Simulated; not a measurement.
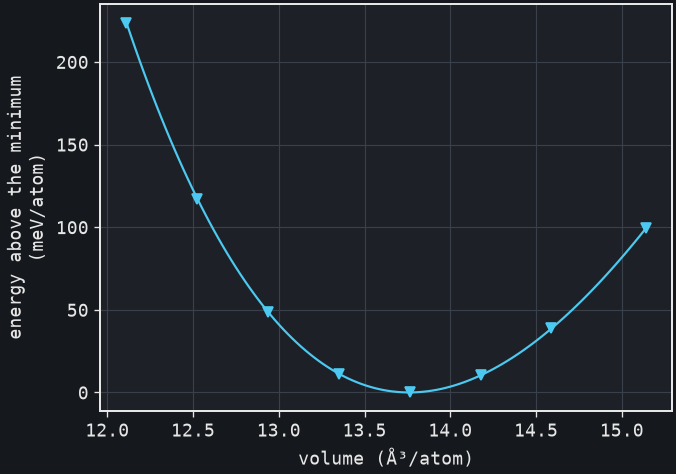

The picture above shows the energy above the minimum against volume.

Method: third-order Birch-Murnaghan fit to density functional energies at scaled volumes of the given relaxed cell, shape and atoms relaxed at each volume (as far as symmetry leaves them free); energies count from the fitted minimum; plane waves with PAW datasets, Γ-centred k mesh. Level: r2SCAN, no spin polarisation.

Q: For which of these solids was it computed?
A. Rh, P6_3/mmc (No. 194)
B. TaO₂, P4_2/mnm (No. 136)
C. Pt, Fm-3m (No. 225)
D. TiO, P-62m (No. 189)

A: A, Rh: energy above the minimum from 0.0 meV/atom to 223.6 meV/atom, V0 13.76 Å³/atom, B0 280 GPa. The others give: TiO, energy above the minimum from 0.0 meV/atom to 30.0 meV/atom, V0 10.26 Å³/atom, B0 233 GPa; TaO₂, energy above the minimum from 0.0 meV/atom to 183.9 meV/atom, V0 11.71 Å³/atom, B0 279 GPa; Pt, energy above the minimum from 0.0 meV/atom to 244.0 meV/atom, V0 15.29 Å³/atom, B0 271 GPa.

For TiO, limits of the calculation: no spin polarisation, a magnetic state may lie lower.

Timing: 29 of the runs behind this needed 3.9 s to 3 min of wall time each (median 48 s), on one thread of various AMD EPYC, Arm Neoverse and Intel Xeon processors. The hosts were shared with other jobs. The program was a development build.
